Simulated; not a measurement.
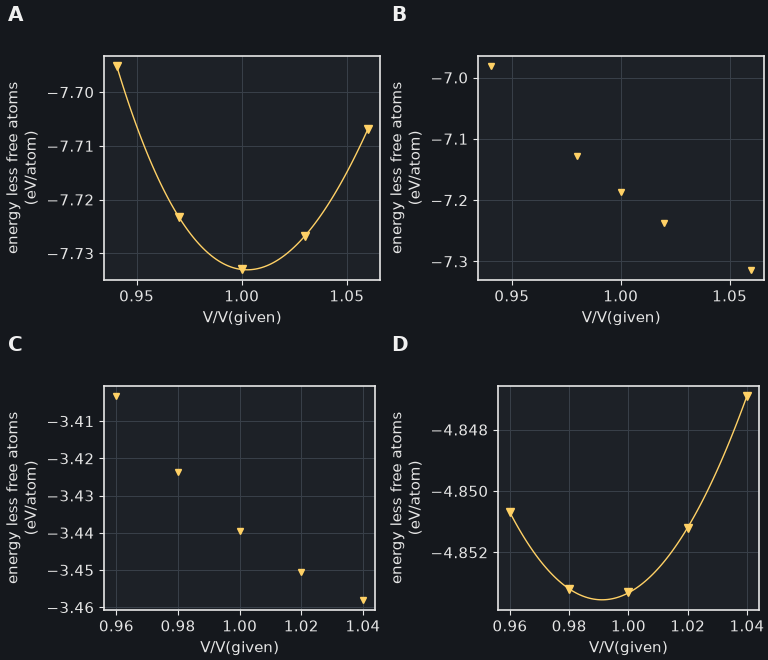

Each panel shows the energy less free atoms against V/V(given) for one of these solids: InSb, F-43m (No. 216), 34.0 Å³/atom; La, Fm-3m (No. 225), 37.1 Å³/atom; TiRh, P4/mmm (No. 123), 15.0 Å³/atom; ZrB, Fm-3m (No. 225), 12.6 Å³/atom.

Computed with an electronic-structure code: periodic Kohn-Sham DFT of a crystal at fixed atoms, scaled to the stated factor times the given cell; pressure positive in compression, energy less spherical unpolarised free atoms. Level: PBE.

> Which panel belongs to which solid?

A is TiRh (energy less free atoms from −7.7330 eV/atom to −7.6951 eV/atom, V0 14.99 Å³/atom, B0 189 GPa); B is ZrB (energy less free atoms from −7.3137 eV/atom to −6.9809 eV/atom); C is InSb (energy less free atoms from −3.4580 eV/atom to −3.4032 eV/atom); D is La (energy less free atoms from −4.8533 eV/atom to −4.8469 eV/atom, V0 36.8 Å³/atom, B0 24.6 GPa).

For InSb, limits of the calculation: no spin-orbit coupling on heavy atoms; small gap, it may come from the mesh; the volumes run don't bracket the minimum of the energy, so any equilibrium value is extrapolated.

For La, limits of the calculation: no spin-orbit coupling on heavy atoms.

For TiRh, limits of the calculation: the atomic fractions, and in a volume scan the shape, are frozen while scaling, which makes layered, chain and framework solids too stiff.

For ZrB, limits of the calculation: the volumes run don't bracket the minimum of the energy, so any equilibrium value is extrapolated.

Run times: 20 timed runs behind this took 6.3 to 63 s of wall time each (median 19 s), on one thread (processor not recorded). The program was a development build.
